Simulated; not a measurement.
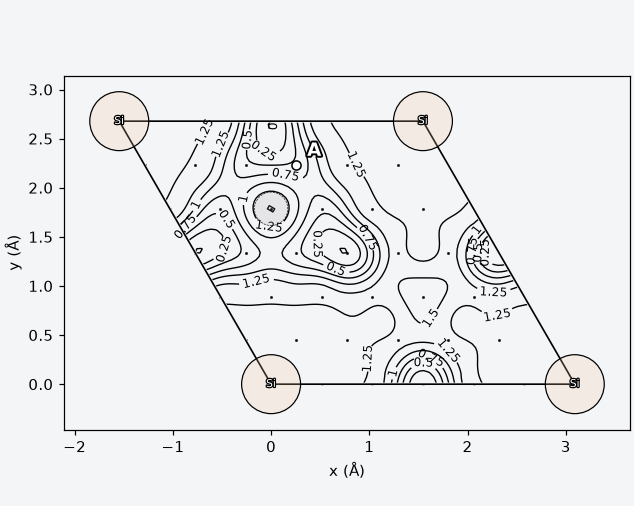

N on a SiC(001) slab cut from the P6_3mc phase, its upper half relaxed before the scan (8 atoms of substrate and one adsorbate in a 1 × 1 cell). N is moved over the surface cell; relaxed at each place: the height of the adsorbate's atoms; substrate rigid; the origin of the map has the adsorbate above Si8. Places are given modulo a cell vector. The map is drawn in real space over the plane of the surface. Grid: 6 × 6 points; 10 points were computed and 26 follow by symmetry. Energies: eV, counted from the lowest grid point. With one adsorbate in each 1 × 1 cell, its nearest image is 3.1 Å away, so neighbouring adsorbates interact. Method: DFT PBE, scalar-relativistic, plane waves, PAW. Settings: cutoff 420 eV, k-mesh 9×9×1, gaussian smearing 0.05 eV, spin-polarised.

The picture shows contour lines labelled in eV, dots at the grid points, labelled circles for the atoms of the top layer and small ones for the second layer, the outline of one cell of the plane, the point A. Between grid points the surface is interpolated.

Is A at rest? If not, where is it pushed?

Answer. A, at (3/6, 5/6) of the cell vectors, is not a stationary point. The computed force is 1.4 eV/Å in the plane, pointing up and left in the picture (components −0.9 and 1.0 eV/Å).

PAW datasets: the set soft_1.

The run behind this (9 atoms in its input) took 28 min (wall time) on one thread of Arm Neoverse V2. The command was `dft run input.yaml --threads 1 --pin off --max-ram 3072MiB --backend cpu --events-out ev --progress --plain --runs-dir out`. The host was shared, and the program was a development build.
